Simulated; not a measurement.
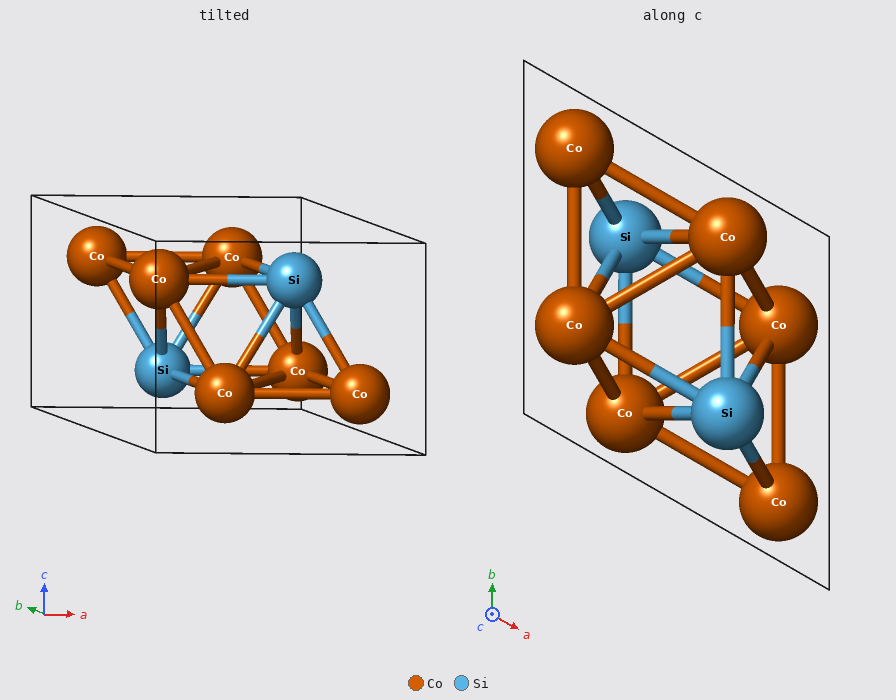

Drawn in the ball-and-stick manner and seen slightly off an axis and along the c axis. Lines trace the edges of the conventional unit cell. Cell: a = 4.89 Å, b = 4.89 Å, c = 3.90 Å, α = 90.00°, β = 90.00°, γ = 120.00°.

The initial geometry was a structure listed in the Materials Project. Earlier steps of the study, as a rule a relaxation of our own, may have changed the cell and positions, so they can lie some per cent off the listed ones. It went into a calculation with the program.

Question: What can be read from this drawing?

Answer: It has the composition Co3Si. Space group P6_3/mmc (No. 194), lattice primitive hexagonal. The cell has 8 atoms, namely 6 Co, 2 Si. The coordination shell of Co holds eight Co and four Si in an anticuboctahedral arrangement (about 2.4 Å to Co, 2.4 Å to Si). Si is surrounded by twelve Co in an anticuboctahedral arrangement at about 2.4 Å. The bonds build a three-dimensional framework.

Theory: DFT PBEsol, scalar-relativistic, plane waves, PAW. Numerical settings: an energy cutoff of 420 eV, Brillouin-zone sampling on a 12×12×10 mesh, Gaussian smearing of 0.1 eV, no spin polarisation (a spin-restricted run, not always the ground state).

Question: How large a gap does the method give, if there is one?

Answer: No gap: in this calculation bands cross the Fermi level.

Question: How are the electrons shared out in a Bader analysis?

Answer: Co -0.16 e; Si +0.49 e.

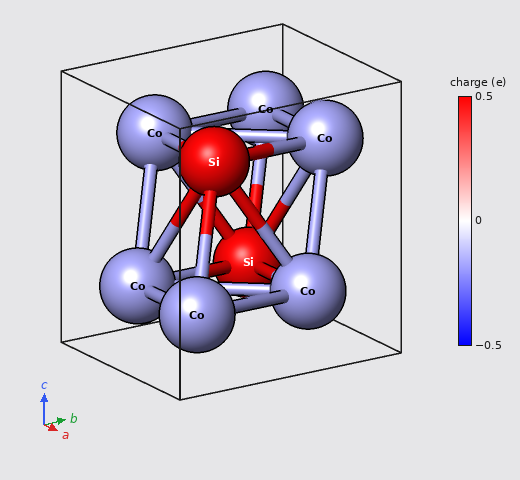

The atoms coloured by those charges. The run's cell of 8 atoms is drawn.

Question: Are forces and stress small enough to call this relaxed?

Answer: Yes. All forces vanish to within 0.01 eV/Å. The pressure is 0.0 GPa, close to zero.

Run time: the PBEsol single point behind this (8 atoms in its input) needed 2 min of wall time on 2 threads of Arm Neoverse V1, with a peak memory of 1.2 GiB. Command: `dft run input.yaml --threads 2 --pin off --max-ram 5120MiB --backend cpu --events-out ev --progress --plain --runs-dir out`. The host was shared, so the time is rough. The program was a development build.
